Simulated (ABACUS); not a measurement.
## Electronic-structure run, with input and output: MgS (part 1 of 2)

System: MgS (Fm-3m, 2 atoms in the cell).
Method: Kohn-Sham DFT of a periodic cell, r2SCAN, SG15 ONCV 1.2 PBE, no spin polarisation (ABACUS 3.10.1).

The structure derives from an entry of the Crystallography Open Database.

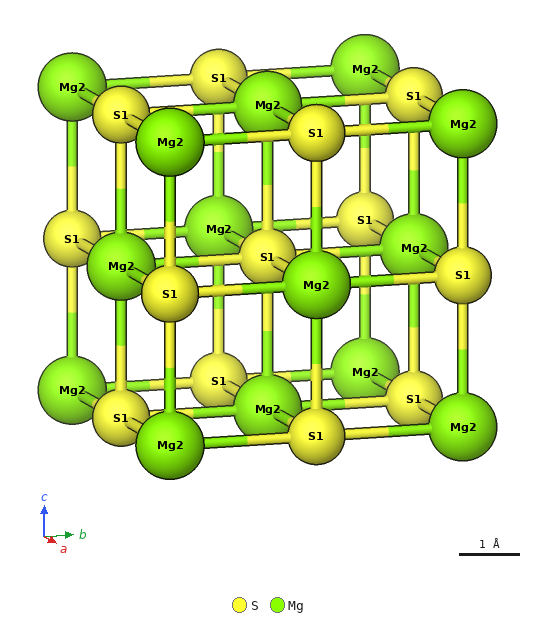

Fig. 1: The structure (ball-and-stick view of the cell 4 times as large as that of the calculation, set on its symmetry axes, seen slightly off an axis; atoms are numbered from 1 in the order of the input). An atom can appear more than once, as a periodic image. Near neighbours in the periodic cell (some may lie outside the picture): S has 6 Mg at 2.60 Å; Mg has 6 S at 2.60 Å.

**Input**
```
INPUT_PARAMETERS
suffix              MgS
calculation         scf
basis_type          pw
pseudo_dir          ./
symmetry            1
dft_functional      MGGA_X_R2SCAN+MGGA_C_R2SCAN
ecutwfc             97
pseudo_rcut         7
nspin               1
nbands              18
ks_solver           dav
smearing_method     fd
smearing_sigma      0.00367493
scf_thr             1e-08
scf_nmax            100
mixing_type         broyden
mixing_beta         0.7
cal_force           1
cal_stress          1
mixing_tau          1
out_chg             1
kpar                4
```

**File STRU**
```
ATOMIC_SPECIES
S 32.0600 S_ONCV_PBE-1.2.upf
Mg 24.3050 Mg_ONCV_PBE-1.2.upf

LATTICE_CONSTANT
1.8897261246

LATTICE_VECTORS
0.0000000000 2.6016500000 2.6016500000
2.6016500000 0.0000000000 2.6016500000
2.6016500000 2.6016500000 0.0000000000

ATOMIC_POSITIONS
Direct

S
0.0
1
0.5000000000 0.5000000000 0.5000000000 1 1 1

Mg
0.0
1
0.0000000000 0.0000000000 0.0000000000 1 1 1
```

**File KPT**
```
K_POINTS
0
Gamma
6 6 6 0 0 0
```

Machine: 4 threads of Intel Xeon @ 2.50GHz (Skylake/Cascade Lake), 32 GiB of memory available, shared host.

Launch command:
```bash
OMP_NUM_THREADS=1 mpirun -np 4 abacus > log
```

**Log**
```
ABACUS v3.10.1

               Atomic-orbital Based Ab-initio Computation at UStc

 ------------------------------------------------------------------------------------

 READING GENERAL INFORMATION
                           global_out_dir = OUT.MgS/
                           global_in_card = INPUT
                               pseudo_dir = ./
                              orbital_dir =
                                    DSIZE = 4
                                    GSIZE = 1

 READING UNITCELL INFORMATION
                                    ntype = 2
                  lattice constant (Bohr) = 1.88973
              lattice constant (Angstrom) = 1

 READING ATOM TYPE 1
                               atom label = S
                      L=0, number of zeta = 1
                      L=1, number of zeta = 1
                      L=2, number of zeta = 1
             number of atom for this type = 1

 READING ATOM TYPE 2
                               atom label = Mg
                      L=0, number of zeta = 1
                      L=1, number of zeta = 1
                      L=2, number of zeta = 1
             number of atom for this type = 1

                        TOTAL ATOM NUMBER = 2
DIRECT COORDINATES
    atom                   x                   y                   z     mag                  vx                  vy                  vz
taud_S1            0.5000000000        0.5000000000        0.5000000000  0.0000        0.0000000000        0.0000000000        0.0000000000
taud_Mg1            0.0000000000        0.0000000000        0.0000000000  0.0000        0.0000000000        0.0000000000        0.0000000000

                          Volume (Bohr^3) = 237.669
                             Volume (A^3) = 35.2189

 Lattice vectors: (Cartesian coordinate: in unit of a_0)
                   +0            +2.60165            +2.60165
             +2.60165                  +0            +2.60165
             +2.60165            +2.60165                  +0
 Reciprocal vectors: (Cartesian coordinate: in unit of 2 pi/a_0)
            -0.192186           +0.192186           +0.192186
            +0.192186           -0.192186           +0.192186
            +0.192186           +0.192186           -0.192186
 The esolver type has been set to : ksdft_pw

                PAO radial cut off (Bohr) = 7

 Read in pseudopotential file is S_ONCV_PBE-1.2.upf
                     pseudopotential type = NC
          exchange-correlation functional = PBE
                 nonlocal core correction = 0
                        valence electrons = 6
                                     lmax = 1
                           number of zeta = 0
                     number of projectors = 4
                           L of projector = 0
                           L of projector = 0
                           L of projector = 1
                           L of projector = 1
 XC functional updated to : MGGA_X_R2SCAN+MGGA_C_R2SCAN
          exchange-correlation functional = MGGA_X_R2SCAN+MGGA_C_R2SCAN
                PAO radial cut off (Bohr) = 7

 Read in pseudopotential file is Mg_ONCV_PBE-1.2.upf
                     pseudopotential type = NC
          exchange-correlation functional = PBE
                 nonlocal core correction = 0
                        valence electrons = 10
                                     lmax = 1
                           number of zeta = 0
                     number of projectors = 4
                           L of projector = 0
                           L of projector = 0
                           L of projector = 1
                           L of projector = 1
 XC functional updated to : MGGA_X_R2SCAN+MGGA_C_R2SCAN
          exchange-correlation functional = MGGA_X_R2SCAN+MGGA_C_R2SCAN
     initial pseudo atomic orbital number = 0

 SETUP THE ELECTRONS NUMBER
             electron number of element S = 6
       total electron number of element S = 6
            electron number of element Mg = 10
      total electron number of element Mg = 10
            AUTOSET number of electrons:  = 16
                           occupied bands = 8
                                   NBANDS = 18
                                   NLOCAL = 18

%%%%%%%%%%%%%%%%%%%%%%%%%%%%%%%%%%%%%%%%%%%%%%%%%%%%%%%%%%%%%%%%%%%%%%%%%%%%%%%%%%%%%%%%%%%%%%%%%%%%%%%%%%
 Warning: the number of valence electrons in pseudopotential > 2 for Mg: [Ne] 3s2
 Pseudopotentials with additional electrons can yield (more) accurate outcomes, but may be less efficient.
 If you're confident that your chosen pseudopotential is appropriate, you can safely ignore this warning.
%%%%%%%%%%%%%%%%%%%%%%%%%%%%%%%%%%%%%%%%%%%%%%%%%%%%%%%%%%%%%%%%%%%%%%%%%%%%%%%%%%%%%%%%%%%%%%%%%%%%%%%%%%

 SETUP THE PLANE WAVE BASIS
 energy cutoff for charge/potential (unit:Ry) = 388
            fft grid for charge/potential = [ 45, 45, 45 ]
                        fft grid division = [ 1, 1, 1 ]
        big fft grid for charge/potential = [ 45, 45, 45 ]
                                     nbxx = 91125
                                     nrxx = 91125

 SETUP PLANE WAVES FOR CHARGE/POTENTIAL
                    number of plane waves = 30731
                         number of sticks = 1285

 PARALLEL PW FOR CHARGE/POTENTIAL
     PROC   COLUMNS(POT)             PW
        1           1285          30731
 --------------- sum -------------------
        1           1285          30731
                            number of |g| = 320
                                  max |g| = 35.0147
                                  min |g| = 0

----------- Double Check Mixing Parameters Begin ------------
mixing_type: broyden
mixing_beta: 0.7
mixing_gg0: 1
mixing_gg0_min: 0.1
mixing_ndim: 8
----------- Double Check Mixing Parameters End ------------

 LATTICE VECTORS: (CARTESIAN COORDINATE: IN UNIT OF A0)
                   +0            +2.60165            +2.60165
             +2.60165                  +0            +2.60165
             +2.60165            +2.60165                  +0
                       right hand lattice = 1
                                   NORM_A = 3.67929
                                   NORM_B = 3.67929
                                   NORM_C = 3.67929
                           ALPHA (DEGREE) = 60
                           BETA  (DEGREE) = 60
                           GAMMA (DEGREE) = 60

 The lattice vectors have been changed (STRU_SIMPLE.cif)

(for optimal symmetric configuration:)
                             BRAVAIS TYPE = 3
                     BRAVAIS LATTICE NAME = 03. Cubic F (face-centered)
                                    ibrav = 3
                                    IBRAV = 3
                                  BRAVAIS = FACE CENTERED CUBIC
                       LATTICE CONSTANT A = 5.2033
Original cell was already a primitive cell.
                        ROTATION MATRICES = 48
              PURE POINT GROUP OPERATIONS = 48
                   SPACE GROUP OPERATIONS = 48
                              POINT GROUP = O_h
               POINT GROUP IN SPACE GROUP = O_h

 SETUP K-POINTS
                                    nspin = 1
                   Input type of k points = Monkhorst-Pack(Gamma)
                                   nkstot = 216
                       right hand lattice = 1
(for reciprocal lattice: )
                             BRAVAIS TYPE = 2
                     BRAVAIS LATTICE NAME = 02. Cubic I (body-centered)
                                    ibrav = 2
                       right hand lattice = 1
(for k-lattice: )
                             BRAVAIS TYPE = 2
                     BRAVAIS LATTICE NAME = 02. Cubic I (body-centered)
                                    ibrav = 2
                       right hand lattice = 1
                        ROTATION MATRICES = 48
                               nkstot_ibz = 16
K-POINTS REDUCTION ACCORDING TO SYMMETRY
     IBZ    DIRECT_X    DIRECT_Y    DIRECT_Z  WEIGHT  ibz2bz
       1  0.00000000  0.00000000  0.00000000  0.0046       0
       2  0.16666667  0.16666667  0.16666667  0.0370       1
       3  0.33333333  0.33333333  0.33333333  0.0370       2
       4  0.50000000  0.50000000  0.50000000  0.0185       3
       5  0.16666667  0.16666667  0.00000000  0.0278       7
       6  0.33333333  0.33333333  0.16666667  0.1111       8
       7  0.50000000  0.50000000  0.33333333  0.1111       9
       8  0.50000000  0.33333333  0.33333333  0.1111      10
       9  0.33333333  0.16666667  0.16666667  0.0556      11
      10  0.33333333  0.33333333  0.00000000  0.0278      14
      11  0.50000000  0.50000000  0.16666667  0.1111      15
      12 -0.33333333  0.33333333  0.33333333  0.0556      16
      13  0.50000000  0.50000000  0.00000000  0.0139      21
      14  0.50000000  0.33333333  0.16666667  0.1111      51
      15  0.50000000  0.33333333 -0.33333333  0.1111      52
      16  0.50000000  0.33333333 -0.16666667  0.0556      58

                               nkstot now = 16
[... K-POINTS DIRECT COORDINATES: 16 rows ...]

           k-point number in this process = 4
       minimum distributed K point number = 4
[... stars of the k points ...]

[... K-POINTS CARTESIAN COORDINATES: 4 rows ...]

[... K-POINTS DIRECT COORDINATES: 4 rows ...]

 SETUP PLANE WAVES FOR WAVE FUNCTIONS
     energy cutoff for wavefunc (unit:Ry) = 97
              fft grid for wave functions = [ 45, 45, 45 ]
                    number of plane waves = 4573
                         number of sticks = 361

 PARALLEL PW FOR WAVE FUNCTIONS
     PROC   COLUMNS(POT)             PW
        1            361           4573
 --------------- sum -------------------
        1            361           4573

 SETUP NONLOCAL PSEUDOPOTENTIALS IN PLANE WAVE BASIS
 S non-local projectors:
 projector 1 L=0
 projector 2 L=0
 projector 3 L=1
 projector 4 L=1
 Mg non-local projectors:
 projector 1 L=0
 projector 2 L=0
 projector 3 L=1
 projector 4 L=1
      TOTAL NUMBER OF NONLOCAL PROJECTORS = 16

 Init Non-Local PseudoPotential table :
 Init Non-Local-Pseudopotential done.

                                     npwx = 3839

 -------------------------------------------
 SELF-CONSISTENT
 -------------------------------------------
                                 init_chg = atomic

 PW ALGORITHM --------------- ION=   1  ELEC=   1--------------------------------
 Notice: Threshold on eigenvalues was too large.
 hsover_error=0.16 > DRHO=0.113157
 Origin diag ethr = 0.01
 New diag ethr = 0.000707229

 Density error is 0.113810966267
                          Error Threshold = 0.00070722897919
----------------------------------------------------------
     Energy           Rydberg                 eV
```
